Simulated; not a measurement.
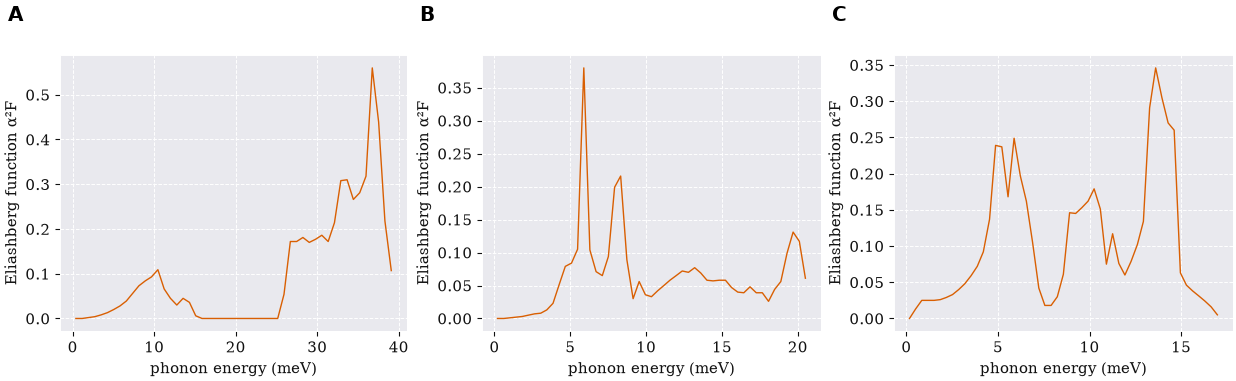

Each panel shows the Eliashberg function α²F against phonon energy for one of these solids: Al₂Au, Fm-3m (No. 225), 18.0 Å³/atom; Hf₂Au, I4/mmm (No. 139), 19.8 Å³/atom; Sb₂Au, Fm-3m (No. 225), 25.9 Å³/atom.

Computed with an electronic-structure code: plane-wave density functional theory, PAW datasets, Methfessel-Paxton smearing 0.2 eV: Eliashberg function alpha2F from a displaced supercell, averaged over each step of the axis. Level: PBEsol, no spin polarisation.

Question: Which panel belongs to which solid?

Answer: A is Al₂Au (Eliashberg function α²F from 0.000 to 0.560); B is Hf₂Au (Eliashberg function α²F from 0.000 to 0.380); C is Sb₂Au (Eliashberg function α²F from 0.000 to 0.346).

For Al₂Au, limits of the calculation: no spin-orbit coupling, which matters for these elements; not converged in the fine mesh; small supercell, couplings not converged in it.

For Hf₂Au, limits of the calculation: no spin-orbit coupling, which matters for these elements; not converged in the fine mesh; small supercell, couplings not converged in it.

For Sb₂Au, limits of the calculation: no spin-orbit coupling, which matters for these elements; not converged in the fine mesh; small supercell, couplings not converged in it.

Run times: 3 timed runs behind this (PBEsol phonon) took 2 to 34 min of wall time each, on 8 threads of various AMD EPYC and Arm Neoverse processors. Launch command: `dft run input.yaml --threads 8 --pin off --max-ram 15360MiB --backend cpu --events-out ev --progress --plain --runs-dir out`. The hosts were shared with other jobs. The program was a development build.
